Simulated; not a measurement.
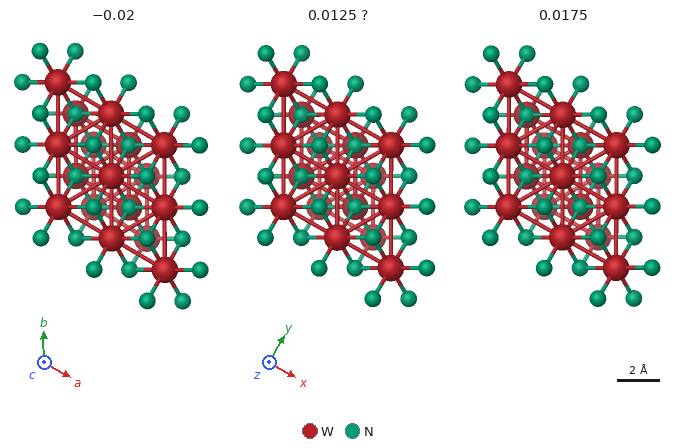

Energy scan for solid WN$_{2}$ (R-3m), in which the cell is strained in shear in the xy plane, with the atoms kept at their fractional coordinates. x, y and z are the Cartesian axes of the input. The picture is a ball-and-stick view of the conventional cell (3 times the calculation's cell), repeated 2 × 2 × 1 with one cell outlined, seen along the c axis. Lengths and directions refer to the drawn axes.

Computed with DFT PBEsol, scalar-relativistic, plane waves, PAW. Settings: plane-wave cutoff 420 eV; k-point mesh 12 × 12 × 12; occupations gaussian; smearing width 0.03 eV; no spin polarisation. Energies (free energies at the smearing named) are counted from the relaxed crystal.

| engineering shear strain | energy change (meV/atom) |
| --- | --- |
| −0.0200 | 3.53 |
| −0.0100 | 0.88 |
| 0.0000 | 0.00 |
| 0.0025 | 0.05 |
| 0.0050 | 0.22 |
| 0.0075 | 0.49 |
| 0.0125 | ? |
| 0.0150 | 1.98 |
| 0.0175 | 2.70 |

Q: Estimate the missing energy from the other rows, and compare with the calculation.

A: A straight line between the two neighbours gives 1.48 meV/atom. A cubic through the four nearest rows (0.0050, 0.0075, 0.0150, 0.0175) gives, with Lagrange weights, (−0.2000)(0.22) + (0.5000)(0.49) + (1.0000)(1.98) + (−0.3000)(2.70) = 1.37 meV/atom. The calculation gives 1.38 meV/atom, so the cubic is 0.01 meV/atom too low and the straight line 0.10 meV/atom too high, as the curve bends upwards here.

The whole profile:

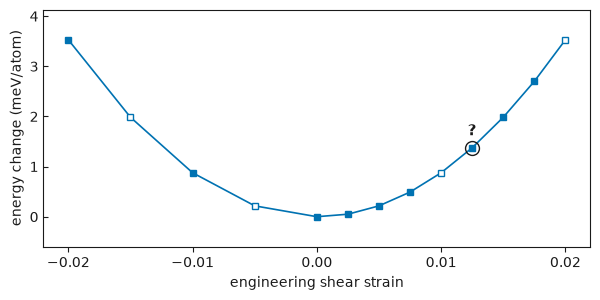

Time and hardware: 9 of the runs behind this (PBEsol single point; inputs of 3 atoms) needed 9.8 to 44 s of wall time each (median 29 s), on one thread of Arm Neoverse V1. Launch command: `dft run input.yaml --threads 1 --pin off --max-ram 2560MiB --backend cpu --events-out ev --progress --plain --runs-dir out`. The hosts were shared, and the program was a development build.
